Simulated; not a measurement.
```
CELL_PARAMETERS angstrom
3.05281 0.00000 0.00000
-1.52640 0.88127 4.77274
0.00000 -5.28762 0.00000
ATOMIC_POSITIONS crystal
Ti 0.86683 0.74159 0.62879
Ti 0.37063 0.73332 0.11702
Ti 0.62940 0.25982 0.88140
Ti 0.13315 0.26527 0.37278
C 0.25305 0.50411 0.74908
C 0.74695 0.49589 0.25092
```

Space group P1; a cell that goes back to a database of computed crystals (as listed there, or changed since), not necessarily the ambient phase; not relaxed (largest force 0.6 eV/Å); computed without spin polarisation.

The calculation used DFT PBEsol, scalar-relativistic, plane waves, PAW.

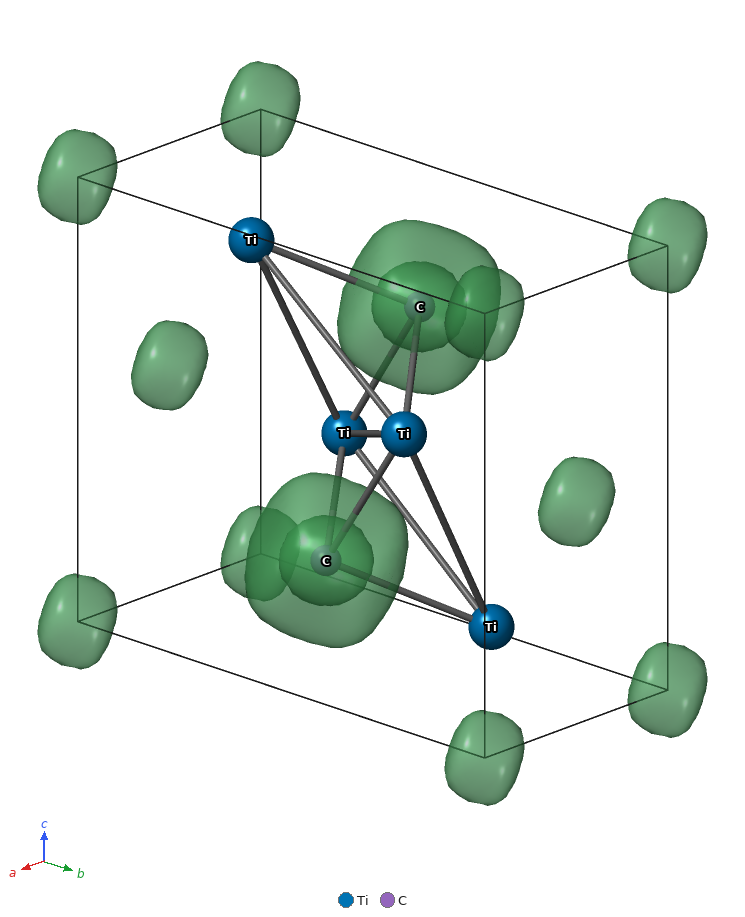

Ti$_{2}$C. Isosurface of the ELF at 0.7 (green), seen at an oblique angle. Only the valence region is drawn (cores and ρ < 0.01 e/Å³ removed). Sticks mark near contacts.

In a PAW calculation such maps are meaningful between the atoms, not at the nuclei.

> What do the ELF domains correspond to?

The surface consists of two regions wrapped around C (the valence shell of each) and two pockets between the atoms, centred on no nucleus (multi-centre or interstitial), counted in one cell of 6 atoms. Any copies at cell faces, edges or corners count once.

Values along some short contacts:
Ti–C (2.06 Å): the ELF peaks at about 0.75 in the valence shell of C, 0.7 Å from its nucleus, and is about 0.25 at the midpoint. Ti–Ti (2.84 Å): the ELF is about 0.20 at the midpoint: no shared electron pair shows on this line.

Time and hardware: the PBEsol single point behind this (6 atoms in its input) took 1.7 min of wall time on 2 threads of Arm Neoverse V1, with a peak memory of 1.2 GiB. Command: `dft run input.yaml --threads 2 --pin off --max-ram 5120MiB --backend cpu --events-out ev --progress --plain --runs-dir out`. The host was shared, and the program was a development build.
